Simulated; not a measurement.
# Single-point calculation of SnPbTe2

SnPbTe2 (P4/mmm, 4 atoms in the cell), computed with DFT PBE, scalar-relativistic, plane waves, PAW, no spin polarisation.

The structure derives from a Materials Project entry. Figures and captions count atoms from 1; the log counts them from 0 in places.

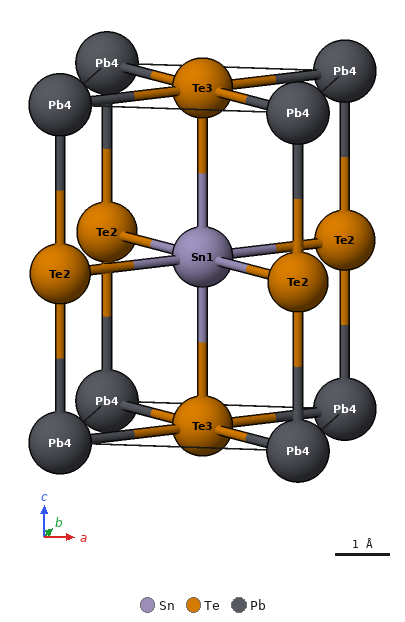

Figure 1. The structure as given in the input (ball-and-stick view of the cell of the calculation, seen slightly off an axis; atoms are numbered from 1 in the order of the input). Near neighbours in the crystal (not all of them lie inside the picture): Sn has 6 Te at 3.23 Å; Te has 2 Pb at 3.23 Å and 4 Sn at 3.23 Å; Te has 4 Pb at 3.23 Å and 2 Sn at 3.23 Å; Pb has 6 Te at 3.23 Å.

## Summary

| quantity | value |
| --- | --- |
| outcome | converged |
| space group (tolerance 0.01 Å) | P4/mmm (123) |
| electrons treated | 60 |
| free energy | −31891.8911 eV |
| Fermi energy | 8.962 eV |
| gap on the k-point mesh | 0.09 eV |
| pressure | 0.59 GPa |
| largest force (length of the vector) | under 0.001 eV/Å |
| hardware | 1 thread of AMD EPYC (Zen 3), 192 GiB of memory available, shared host |
| wall time | 8.8 s |
| peak memory | 0.47 GiB |

## Notes

Spin–orbit coupling is left out, which matters for Pb.

## The input
```yaml
crystal:
  lattice:
    - [4.56486397, 0.0, 0.0]
    - [0.0, 4.56486397, 0.0]
    - [0.0, 0.0, 6.46548408]
  atoms:
    - { symbol: Sn, position: [0.5, 0.5, 0.5] }
    - { symbol: Te, position: [0.0, 0.0, 0.5] }
    - { symbol: Te, position: [0.5, 0.5, 0.0] }
    - { symbol: Pb, position: [0.0, 0.0, 0.0] }
basis:
  ecutwfc: 420
kpoints:
  mp_grid: { grid: [4, 4, 4] }
hamiltonian:
  xc: pbe
scf:
  occupations: { method: gaussian, width: 0.1 }
output:
  forces: true
  stress: true
  eigenvalues: true
```

Launch command:
```bash
dft run input.yaml --threads 1 --pin off --max-ram 2560MiB --backend cpu --events-out ev --progress --plain --runs-dir out
```

## The program's output
```
Engine: dft, x86_64-unknown-linux-gnu
Pseudopotentials: kind: paw
Pseudopotential: Sn, paw, valence charge 14, recommended cutoff 420 eV (normal), Sn.paw
Pseudopotential: Te, paw, valence charge 16, recommended cutoff 420 eV (normal), Te.paw
Pseudopotential: Pb, paw, valence charge 14, recommended cutoff 420 eV (normal), Pb.paw
Functional definition: PBE
  parameter kappa = 0.804
  parameter beta = 0.06672455060314922
  exchange = pbe_x(kappa = kappa, mu = beta*pi^2/3)
  correlation = pbe_c(beta = beta)
Crystal: 4 atoms, lattice volume = 134.728 Å³
Basis set: ecut = 420 eV, 2661 PW (Γ), exchange–correlation on 64×64×90 points (8 copies of the dense FFT grid, shifted against one another)
Bands: 36, of which v1, the nominal top of the filled ones, is band 30 counted from 1 (29 counted from 0)
Symmetry: 16 space group operations
Space group: P4/mmm (ITA 123), of the structure as read, at distance tolerance 5.1e-5 Å
k-points: 18 of 64
Non-local potential: Sn, projectors of the file, l = 0: 2, l = 1: 2, l = 2: 2, l = 3: 2
Non-local potential: Te, projectors of the file, l = 0: 2, l = 1: 2, l = 2: 2, l = 3: 2
Non-local potential: Pb, projectors of the file, l = 0: 2, l = 1: 2, l = 2: 2, l = 3: 2
PAW form: soft (Blöchl's): semilocal exchange-correlation on the pseudo side does not see the compensation charge
PAW one-centre angular grid: Sn, 590 points (default); XC on 64 Gauss nodes
PAW one-centre angular grid: Te, 590 points (default); XC on 64 Gauss nodes
PAW one-centre angular grid: Pb, 590 points (default); XC on 64 Gauss nodes
Initial density: superposition of atomic densities (neutral atoms: chi_scale 0, normalization atom), corrected by the library's trained network
Initial wavefunctions: pseudopotential atomic-orbital guess
Functional: x = pbe(κ = 0.804, μ = 0.2195149727645171), c = pbe(β = 0.06672455060314922)
SCF iter   1: F=—  HF=-31891.893462 eV  |F-HF|=—  |Δ(HF+E_count)|=         —  Δρ=6.43e-4  dr2=6.49e-4  ethr=1.77e-3  ⟨swp⟩=7.3  Hψ=2753  notcnv=0
preconditioner: auto → LDOS  [metal: Δε(μ)=0.089 eV  Ē_g=11.879 eV  σ=0.100 eV  W_gap=0.47  n_scr=36 (ndim 8)  ℏωp=17.5 eV  f_vac=0.015  D(μ)=0.71/eV (n_scr^D=2)  β→1.0]
SCF iter   2: F=—  HF=-31891.891325 eV  |F-HF|=—  |Δ(HF+E_count)|=   2.14e-3  Δρ=5.10e-4  dr2=4.84e-4  ethr=1.08e-6  ⟨swp⟩=3.1  Hψ=1633  notcnv=0
SCF iter   3: F=—  HF=-31891.891109 eV  |F-HF|=—  |Δ(HF+E_count)|=   2.16e-4  Δρ=8.38e-5  dr2=1.39e-5  ethr=8.06e-7  ⟨swp⟩=2.0  Hψ=981  notcnv=0
SCF iter   4: F=—  HF=-31891.891078 eV  |F-HF|=—  |Δ(HF+E_count)|=   3.05e-5  Δρ=6.60e-5  dr2=6.67e-6  ethr=2.32e-8  ⟨swp⟩=2.0  Hψ=1162  notcnv=0
SCF iter   5: F=—  HF=-31891.891074 eV  |F-HF|=—  |Δ(HF+E_count)|=   3.96e-6  Δρ=1.81e-5  dr2=3.28e-7  ethr=1.11e-8  ⟨swp⟩=2.0  Hψ=1069  notcnv=0
SCF iter   6: F=-31891.891074 eV  HF=-31891.891074 eV  |F-HF|=2.86e-8  |Δ(HF+E_count)|=   8.85e-8  Δρ=3.88e-6  dr2=3.39e-8  ethr=1.67e-10  ⟨swp⟩=9.0  Hψ=3163  notcnv=0
SCF 1 converged in 6 iterations: F = -31891.891074 eV  dr2 = 3.39e-8
  greatest PAW one-centre occupation: 0.998 electrons in one spin orbital (limit 2), on the Te atom at site 2 (counted from 0), in its partial waves of l = 2
```

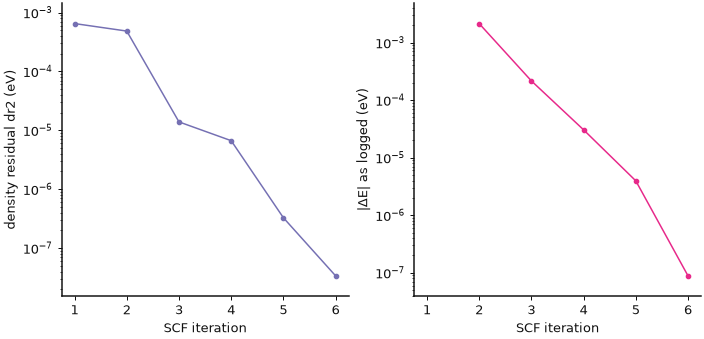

Figure 2. Convergence of the self-consistent field: density residual dr2 and size of the energy change against the SCF iteration. The residual falls at every step.

```
SCF converged after 6 iterations
Free energy (F): -31891.891074 eV
Harris-Foulkes:  -31891.891074 eV  (|F-HF|=2.86e-8)
Internal energy: -31891.887524 eV  (E = F + TS)
E sigma→0 (E₀):  -31891.889299 eV
Entropy (-TS):   -0.003550 eV (-0.887 meV/atom)
Fermi energy:    8.961848 eV
--- Per-component energies (eV) ---
  E_band       = -697.591683
  E_kinetic    = 832.677610
  E_local      = -4648.855055  (includes V_loc(G=0)·N_el)
  E_nonlocal   = -303.377784
  E_hartree    = 2650.560526
  E_xc         = -852.478117
  E_vxc        = -436.932033  (∫ρ·V_xc dr)
  E_paw        = -23861.890261  (= ΣΔE_a)
  E_vpaw       = -1442.234974  (= ΣTr[D̂ρ^β])
  E_aug_tail   = -0.000337  (compensation charges beyond the density's cutoff)
  E_ewald      = -5708.524107
  E_smearing   = -0.003550  (= −TS)
  E_closure    = -0.000000  (closes the sum)
  Σ components = -31891.891074   (vs F -31891.891074, Δ=0.00e0)
--- Forces (eV/Å), atoms counted from 1 ---
  atom   1  Sn     0.00000000     0.00000000     0.00000000
  atom   2  Te    -0.00000000     0.00000000     0.00000000
  atom   3  Te    -0.00000000     0.00000000     0.00000000
  atom   4  Pb    -0.00000000     0.00000000     0.00000000
  max |Σ_I F_I| component: 1.99e-29 eV/Å
--- Stress (GPa, compression-positive) ---
        0.677356       0.000000       0.000000
        0.000000       0.677356       0.000000
        0.000000       0.000000       0.423157
  P = ⅓ Tr σ = 0.5926 GPa (5.926 kbar)
--- Band table (eV; the first three rows and the last of 18) ---
  k-point 0: bands = ["-27.8960", "-27.8932", "-27.8830", "-27.8817", "-27.8817", "-27.8341", "-27.8278", "-27.8278", "-27.8275", "-27.8221", "-12.9657", "-12.9575", "-12.9561", "-12.9544", "-12.9544", "-8.3830", "-8.3447", "-8.3436", "-8.3285", "-8.3285", "-3.5100", "-1.9833", "1.5877", "3.6169", "3.8740", "5.5597", "5.5597", "7.0027", "7.0027", "7.0186", "11.5276", "12.2589", "12.2839", "12.2839", "13.7095", "13.7095"]
  k-point 1: bands = ["-27.8959", "-27.8932", "-27.8829", "-27.8817", "-27.8817", "-27.8340", "-27.8278", "-27.8278", "-27.8275", "-27.8221", "-12.9656", "-12.9574", "-12.9561", "-12.9545", "-12.9545", "-8.3805", "-8.3447", "-8.3436", "-8.3288", "-8.3288", "-3.3455", "-2.2739", "1.5098", "3.0805", "4.8986", "5.7322", "5.7322", "6.7393", "6.7393", "7.8784", "10.4631", "11.7184", "12.3387", "12.3387", "13.2542", "13.3840"]
  k-point 2: bands = ["-27.8960", "-27.8932", "-27.8829", "-27.8817", "-27.8817", "-27.8340", "-27.8278", "-27.8278", "-27.8275", "-27.8221", "-12.9655", "-12.9574", "-12.9561", "-12.9545", "-12.9545", "-8.3779", "-8.3447", "-8.3436", "-8.3291", "-8.3291", "-2.9729", "-2.7675", "1.5473", "2.6329", "6.1825", "6.1825", "6.2026", "6.2026", "6.9237", "7.0945", "10.7408", "11.0032", "12.1628", "12.4694", "12.6084", "12.6084"]
  k-point 17: bands = ["-27.8962", "-27.8922", "-27.8825", "-27.8818", "-27.8818", "-27.8336", "-27.8279", "-27.8279", "-27.8279", "-27.8211", "-12.9660", "-12.9600", "-12.9559", "-12.9559", "-12.9484", "-8.3945", "-8.3533", "-8.3341", "-8.3341", "-8.3137", "-1.9268", "-1.8149", "0.4111", "1.7949", "4.5661", "4.5661", "4.5701", "4.5701", "7.9984", "8.1274", "9.7825", "10.0495", "13.5213", "13.5213", "13.5577", "13.5577"]
```
